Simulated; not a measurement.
# Calculations on BN

Part 1: Vibrations

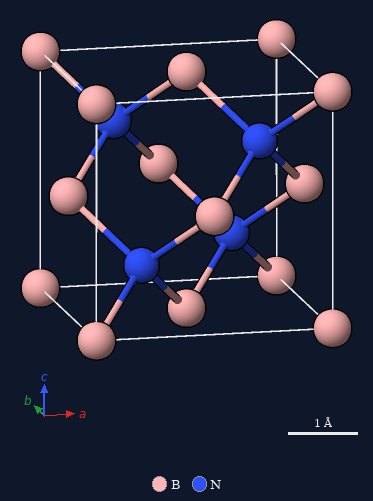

Lattice vibrations of crystalline BN relaxed at 11 GPa, at the zone centre. The picture is a ball-and-stick view of the conventional cell (4 times the calculation's cell), seen slightly off an axis. Lengths and directions refer to the drawn axes.

Computed with DFT LDA, scalar-relativistic, plane waves, PAW. Set-up: plane-wave cutoff 420 eV; k-point mesh 12 × 12 × 12; occupations fixed; target pressure 11 GPa; no spin polarisation.

Frequencies are those without the non-analytic (LO–TO) term.

Q: Which optical modes does it have, at what frequencies, and is it stable there?

A: The calculation's cell holds 2 atoms, so there are 3 optical modes, in 1 level. The optical modes span T₂. No level is unstable.

```csv
level,symmetry,frequency (cm⁻¹),activity
1,T₂,1103,infrared- and Raman-active
```

The displacement patterns (one member of each degenerate set):

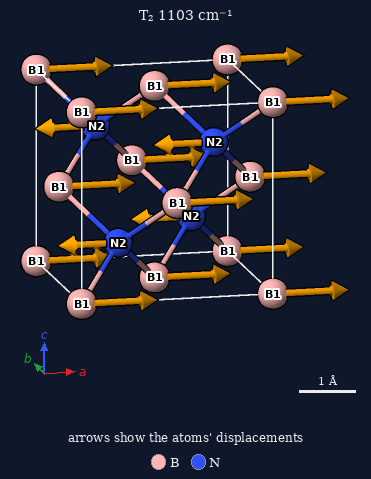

Part 2: Vibrations

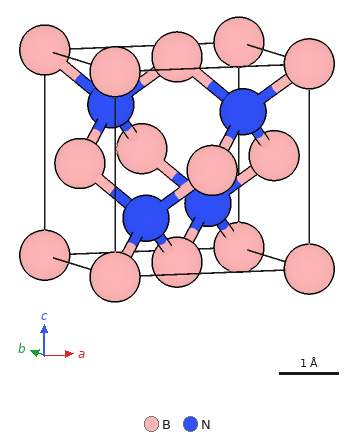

Phonons of a crystal of BN relaxed at 22 GPa, space group F-43m (No. 216), at the zone centre. The picture is a ball-and-stick view of the conventional cell (4 times the calculation's cell), seen slightly off an axis. Lengths and directions refer to the drawn axes.

All numbers below come from DFT LDA, scalar-relativistic, plane waves, PAW.

The input:
```yaml
crystal:
  lattice:
    - [0.0, 1.7607078067, 1.7607078067]
    - [1.7607078067, 0.0, 1.7607078067]
    - [1.7607078067, 1.7607078067, 0.0]
  atoms:
    - { symbol: B, position: [0.0, 0.0, 0.0] }
    - { symbol: "N", position: [0.75, 0.75, 0.75] }
basis:
  ecutwfc: 420
kpoints:
  mp_grid: { grid: [12, 12, 12] }
hamiltonian:
  xc: lda
scf:
  occupations: { method: fixed }
output:
  eigenvalues: true
phonons:
  method: dfpt
  dielectric: true
  rigid_motions: translations
  eigenvectors: true
```

Run as
```bash
dft run input.yaml --threads 1 --pin off --max-ram 3072MiB --backend cpu --events-out ev --progress --plain --runs-dir out
```

Frequencies are those without the non-analytic (LO–TO) term.

**Which optical modes does it have, at what frequencies, and is it stable there?**

The calculation's cell holds 2 atoms, so there are 3 optical modes, in 1 level. The optical modes span T₂. No level is unstable.

```tsv
level	symmetry	frequency (cm⁻¹)	activity
1	T₂	1135	infrared- and Raman-active
```

The displacement patterns (one member of each degenerate set):

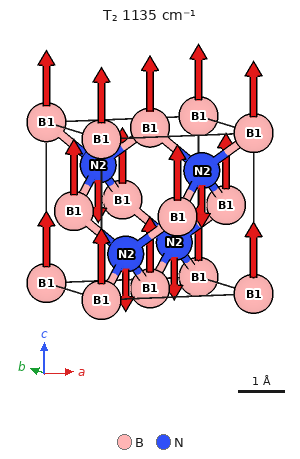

Part 3: One mode

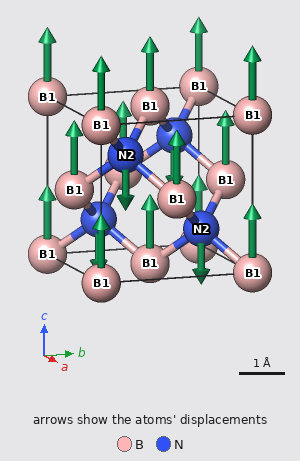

One vibrational mode of a crystal of BN at the zone centre. The green arrows give the relative displacements of the atoms. The picture is a ball-and-stick view of the conventional cell (4 times the calculation's cell), seen slightly off an axis. Lengths and directions refer to the drawn axes.

The calculation used DFT LDA, scalar-relativistic, plane waves, PAW.

The input:
```yaml
crystal:
  lattice:
    - [0.0, 1.7902744185, 1.7902744185]
    - [1.7902744185, 0.0, 1.7902744185]
    - [1.7902744185, 1.7902744185, 0.0]
  atoms:
    - { symbol: B, position: [0.0, 0.0, 0.0] }
    - { symbol: "N", position: [0.75, 0.75, 0.75] }
basis:
  ecutwfc: 420
kpoints:
  mp_grid: { grid: [12, 12, 12] }
hamiltonian:
  xc: lda
scf:
  occupations: { method: fixed }
output:
  eigenvalues: true
phonons:
  method: dfpt
  dielectric: true
  rigid_motions: translations
  eigenvectors: true
```

Launched with:
```bash
dft run input.yaml --threads 1 --pin off --max-ram 3072MiB --backend cpu --events-out ev --progress --plain --runs-dir out
```

Frequencies are those without the non-analytic (LO–TO) term.

Q: What mode is this, and where does it lie in the spectrum?

A: This is the T₂ mode (triply degenerate; one member of the set is drawn) at 1068 cm⁻¹, the only optical level, infrared- and Raman-active by symmetry. The B sublattice moves against the N sublattice, along c; the kinetic energy is shared as B 56 %, N 44 %. Its infrared intensity is 40 (D/Å)²/amu for the set. The value is the transverse one; the longitudinal partner lies at 1298 cm⁻¹.

Part 4: One mode

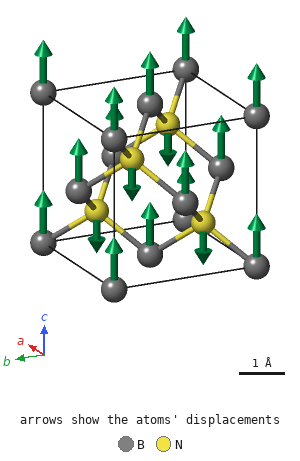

One vibrational mode of solid BN relaxed at 30 GPa at the zone centre. Displacements are drawn as green arrows; their common scale and sign are arbitrary. Style: ball-and-stick. Shown: the conventional cell (4 times the calculation's cell), from a free direction. Lengths and directions refer to the drawn axes.

Level of theory: DFT PBE, scalar-relativistic, plane waves, PAW.

Input file:
```yaml
crystal:
  lattice:
    - [0.0, 1.7699937618, 1.7699937618]
    - [1.7699937618, 0.0, 1.7699937618]
    - [1.7699937618, 1.7699937618, 0.0]
  atoms:
    - { symbol: B, position: [0.0, 0.0, 0.0] }
    - { symbol: "N", position: [0.75, 0.75, 0.75] }
basis:
  ecutwfc: 420
kpoints:
  mp_grid: { grid: [12, 12, 12] }
hamiltonian:
  xc: pbe
scf:
  occupations: { method: fixed }
output:
  eigenvalues: true
phonons:
  method: dfpt
  dielectric: true
  rigid_motions: translations
  eigenvectors: true
```

Command:
```bash
dft run input.yaml --threads 1 --pin off --max-ram 3072MiB --backend cpu --events-out ev --progress --plain --runs-dir out
```

Frequencies are those without the non-analytic (LO–TO) term.

Describe the mode and give its frequency.

Answer. This is the T₂ mode (triply degenerate; one member of the set is drawn) at 1120 cm⁻¹, the only optical level, infrared- and Raman-active by symmetry. The B sublattice moves against the N sublattice, along c; the kinetic energy is shared as B 56 %, N 44 %. Its infrared intensity is 40 (D/Å)²/amu for the set. The value is the transverse one; the longitudinal partner lies at 1349 cm⁻¹.

Part 5: Softest mode

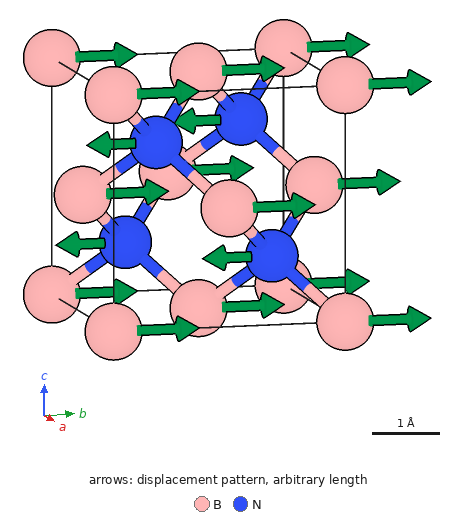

The lowest optical mode of crystalline BN at 1.02 times its rest volume, space group F-43m (No. 216), at the zone centre. Displacements are drawn as green arrows; their common scale and sign are arbitrary. The picture is a ball-and-stick view of the conventional cell (4 times the calculation's cell), seen slightly off an axis. Lengths and directions refer to the drawn axes.

Level of theory: DFT LDA, scalar-relativistic, plane waves, PAW. Settings: plane-wave cutoff 420 eV; k-point mesh 12 × 12 × 12; occupations fixed; no spin polarisation.

Frequencies are those without the non-analytic (LO–TO) term.

> Is the structure stable against all modes at this point?

Yes: this softest mode has a real frequency, and so have all others here. That speaks for this wave vector alone: the rest of the zone isn't judged here. This is the T₂ mode (triply degenerate; one member of the set is drawn) at 1042 cm⁻¹, the only optical level, infrared- and Raman-active by symmetry. The B sublattice moves against the N sublattice, along b; the kinetic energy is shared as B 56 %, N 44 %. Its infrared intensity is 40 (D/Å)²/amu for the set. The value is the transverse one; the longitudinal partner lies at 1273 cm⁻¹.

Part 6: Softest mode

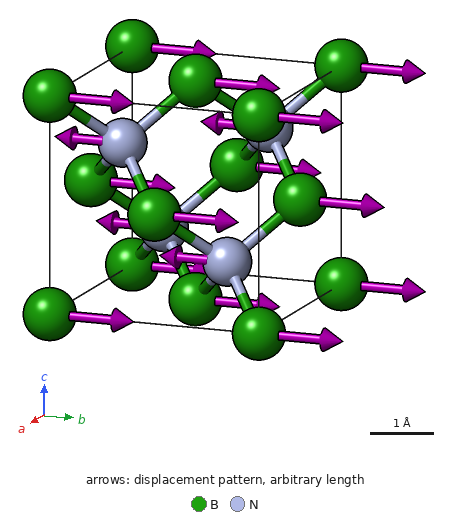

The lowest optical mode of crystalline BN relaxed at 1 GPa, space group F-43m (No. 216), at the zone centre. The purple arrows are the displacements of the atoms (eigenvector over the root of the mass), of arbitrary overall length and sign. The picture is a ball-and-stick view of the conventional cell (4 times the calculation's cell), seen slightly off an axis. Lengths and directions refer to the drawn axes.

Computed with an electronic-structure code, DFT PBE, scalar-relativistic, plane waves, PAW.

Input
```yaml
crystal:
  lattice:
    - [0.0, 1.8107190047, 1.8107190047]
    - [1.8107190047, 0.0, 1.8107190047]
    - [1.8107190047, 1.8107190047, 0.0]
  atoms:
    - { symbol: B, position: [0.0, 0.0, 0.0] }
    - { symbol: "N", position: [0.75, 0.75, 0.75] }
basis:
  ecutwfc: 420
kpoints:
  mp_grid: { grid: [12, 12, 12] }
hamiltonian:
  xc: pbe
scf:
  occupations: { method: fixed }
output:
  eigenvalues: true
phonons:
  method: dfpt
  dielectric: true
  rigid_motions: translations
  eigenvectors: true
```

Command:
```bash
dft run input.yaml --threads 1 --pin off --max-ram 3072MiB --backend cpu --events-out ev --progress --plain --runs-dir out
```

Frequencies are those without the non-analytic (LO–TO) term.

### Is this crystal at a minimum with respect to the drawn distortion?

Yes: this softest mode has a real frequency, and so have all others here. That speaks for this wave vector alone: the rest of the zone isn't judged here. This is the T₂ mode (triply degenerate; one member of the set is drawn) at 127.7 meV, the only optical level, infrared- and Raman-active by symmetry. The B sublattice moves against the N sublattice, along b; the kinetic energy is shared as B 56 %, N 44 %. Its infrared intensity is 42 (D/Å)²/amu for the set. The value is the transverse one; the longitudinal partner lies at 1265 cm⁻¹.

Wall time of the runs: PBE phonon run (2 runs), 14 s each; LDA phonon run (4 runs), 25 to 27 s each. They ran on one thread of various AMD EPYC, Arm Neoverse and Intel Xeon processors. This isn't a like-for-like benchmark. The hosts were shared with other jobs. The program was a development build.
